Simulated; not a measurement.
**SrMg2Ga2N4: densities and their changes**

Space group Cm; the calculation finds a residual pressure of about 3 GPa at this fixed cell. The cell comes from a database of computed structures, not from a measurement.

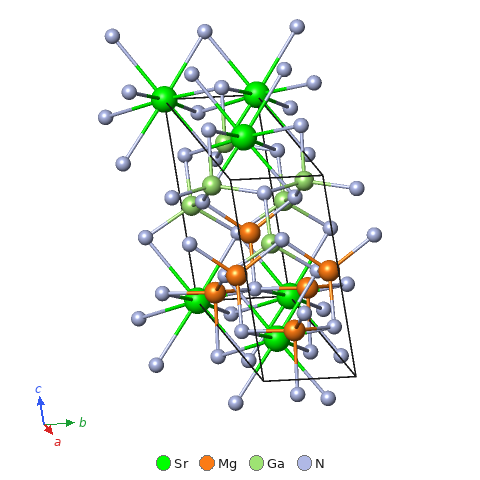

The conventional cell.

Input

```
crystal:
  lattice:
    - [0.0, -3.34544475, 0.0]
    - [-5.8761734206, -1.672722375, 0.0]
    - [-0.0068420942, -1.672722375, -5.8999609004]
  atoms:
    - { symbol: Sr, position: [0.99372808, 0.00932813, 0.00321571] }
    - { symbol: Mg, position: [0.6354744, 0.54244055, 0.18661065] }
    - { symbol: Mg, position: [0.17497099, 0.19468345, 0.45537457] }
    - { symbol: Ga, position: [0.36539519, 0.44292552, 0.8262841] }
    - { symbol: Ga, position: [0.81102855, 0.83035516, 0.54758774] }
    - { symbol: "N", position: [0.77720782, 0.63340955, 0.81217481] }
    - { symbol: "N", position: [0.25368135, 0.34637354, 0.14626376] }
    - { symbol: "N", position: [0.39786982, 0.83754543, 0.36671493] }
    - { symbol: "N", position: [0.5906438, 0.16293867, 0.65577373] }
basis:
  ecutwfc: 420
  fft_grid_basis: typed
kpoints:
  mp_grid: { grid: [8, 8, 8] }
hamiltonian:
  xc: pbe
  pseudopotentials: { kind: paw }
scf:
  occupations: { method: gaussian, width: 0.05 }
output:
  forces: true
  stress: true
  eigenvalues: true
  bader: true
  write_density: true
  volumetric_format: npy
  elf: true
```

Command:

```sh
dft run input.yaml --threads 2 --pin off --max-ram 4096MiB --backend cpu --events-out ev --progress --plain --runs-dir out
```

The picture shows the conventional cell (a = 11.75 Å, b = 3.35 Å, c = 8.32 Å, α = 90.00°, β = 134.85°, γ = 90.00°).

The calculation used DFT PBE, scalar-relativistic, plane waves, PAW.

Core electrons are frozen (PAW), so the maps are meaningful between the atoms, not at the nuclei.

## 1. Bonding charge

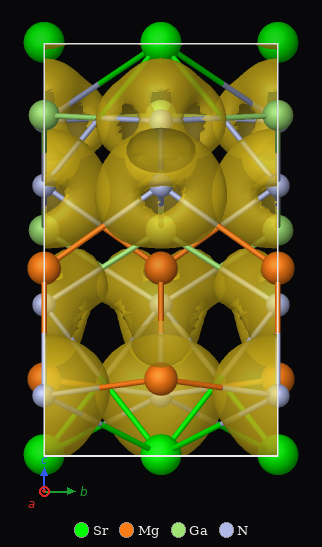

*Density of the crystal less the sum of free-atom densities: yellow surfaces at +0.1, none at −0.1 e/Å³, in the conventional cell seen along the a axis (the regions close to the nuclei are left out). Cores are masked to 1.0 Å (Sr), 0.9 Å (Mg), 0.8 Å (Ga) and 0.6 Å (N).*

**Where does charge go when the atoms form this crystal?**

Ga–N (1.93 Å): Δρ is +0.09 e/Å³ at the midpoint (close to a masked core, so read it with care).
- Mg–N (2.03 Å): Δρ is +0.07 e/Å³ at the midpoint (close to a masked core, so read it with care).
- N–Sr (2.73 Å): Δρ is +0.018 e/Å³ at the midpoint, so little or no bond charge builds up halfway.
- Ga–Mg (2.77 Å): Δρ is −0.02 e/Å³ at the midpoint.
- Over the whole cell, outside the masked cores, the largest gain lies at the edge of the masked core of N, and the largest loss lies at the edge of the masked core of Ga.
- In all about 0.29 e an atom is rearranged against the free atoms.
- Bader charges: Sr +1.46, Mg +1.65, Ga +1.44 and N −2.11 to −1.70 e.

## 2. States by energy

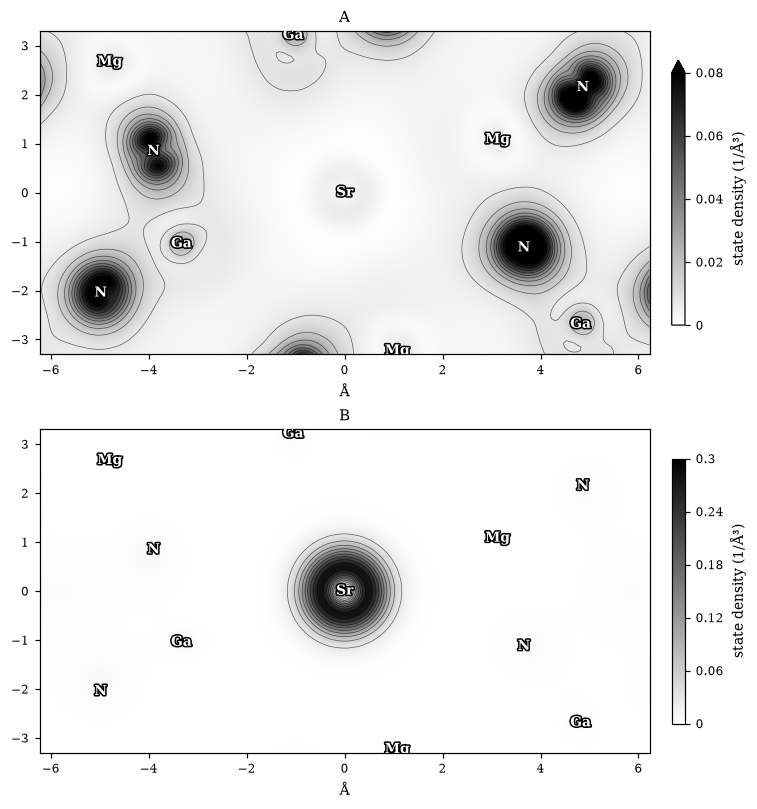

SrMg2Ga2N4: densities of the states in two energy windows, on the (010) plane of the conventional cell.

**The windows, about the valence-band maximum, are −16.7 to −15.5 eV and −4.2 to −2.1 eV. Which panel shows which?**

Panel A: −4.2 to −2.1 eV, the middle third of the upper valence band, mainly N 2p (70 %) and Ga 4p (15 %).
Panel B: −16.7 to −15.5 eV, a separate group of bands (semicore or deep states), mainly Sr 4p (90 %).
The characters are Löwdin shares on a minimal set of atomic orbitals.

## 3. Change of volume

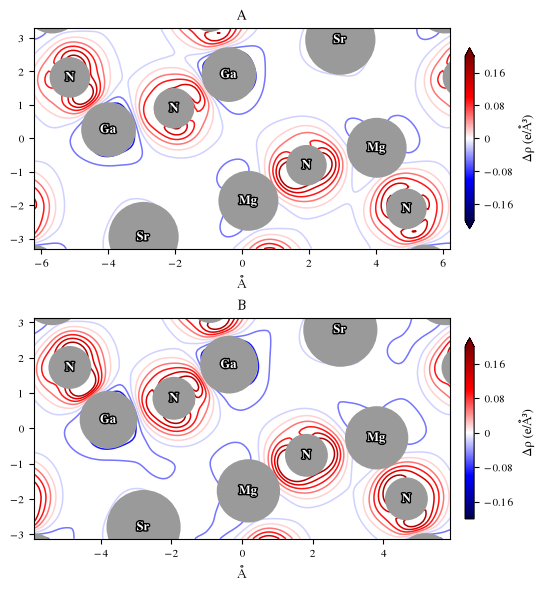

SrMg2Ga2N4: deformation density on the (010) plane of the conventional cell at two volumes, with the same fractional coordinates and one colour scale. Grey discs cover the cores.

**Which panel is the larger cell, by how much, and what changes?**

A is the larger cell: B has 85 % of the volume of A.
- The pressure is 3 GPa in A and 35 GPa in B.
- Bader charges in A: Sr +1.46, Mg +1.65, Ga +1.44 and N −2.11 to −1.70 e; in B: Sr +1.41, Mg +1.64, Ga +1.51 and N −2.12 to −1.74 e.
- The rearranged charge is 0.29 e an atom in A and 0.29 e in B.
- The scaled cell isn't relaxed: forces reach 1.0 eV/Å.

## 4. Putting it together

The two pressures give a mean stiffness −ΔP/Δln V of about 193 GPa over this range, with the atoms held at their fractional positions.

Run times: 2.8 min (base cell), 80 s (state densities) and 2.7 min (scaled cell), on 2 threads of Arm Neoverse N1, with other jobs on the host.
